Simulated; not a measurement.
System TiSeS (space group P3m1, No. 156); source of the atomic positions: the geometry relaxed with the program, DFT PBE, scalar-relativistic, plane waves, PAW.

```cif
data_structure
_symmetry_space_group_name_H-M 'P 1'
_symmetry_Int_Tables_number 1
_cell_length_a 3.4786
_cell_length_b 3.4786
_cell_length_c 6.7174
_cell_angle_alpha 90.000
_cell_angle_beta 90.000
_cell_angle_gamma 120.000
_cell_volume 70.40
loop_
_atom_site_label
_atom_site_type_symbol
_atom_site_fract_x
_atom_site_fract_y
_atom_site_fract_z
_atom_site_occupancy
Ti1 Ti 0.33333 0.66667 0.98580 1
Se1 Se 0.66667 0.33333 0.22743 1
S1 S 0.00000 0.00000 0.78677 1
```

Describe the stacking along c, with columns A (0, 0), B (1/3, 2/3), C (2/3, 1/3) of the hexagonal mesh.

Se(C) – S(A) – Ti(B) (three layers in 6.72 Å).

S and Se layers alone: CA, the hexagonal type.

Ti: one octahedral site (per hexagonal cell). One of the two gaps between S and Se layers is empty, 3.76 Å wide.

Polytype symbol 1T, the symbol of a layered MX2 polytype (number of slabs in the repeat and lattice).

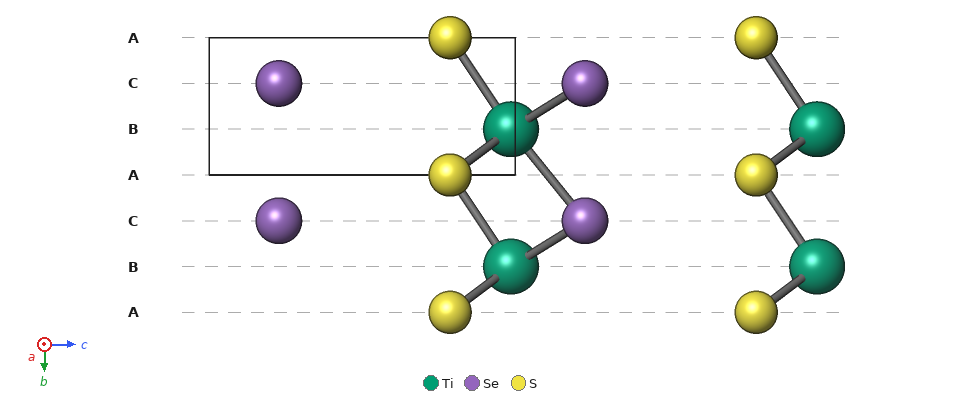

The picture looks along a close-packed row of the hexagonal mesh; c points to the right. The dashed lines mark the three columns A (0, 0), B (1/3, 2/3) and C (2/3, 1/3). The sequence starts with the first layer at or above the cell's origin.

The PBE cell relaxation behind this (3 atoms in its input) took 78 s of wall time on one thread of Arm Neoverse V1, with a peak memory of 0.58 GiB. Command: `dft run input.yaml --threads 1 --pin off --max-ram 2048MiB --backend cpu --events-out ev --progress --plain --runs-dir out`. The host was shared with other jobs. The program was a development build.
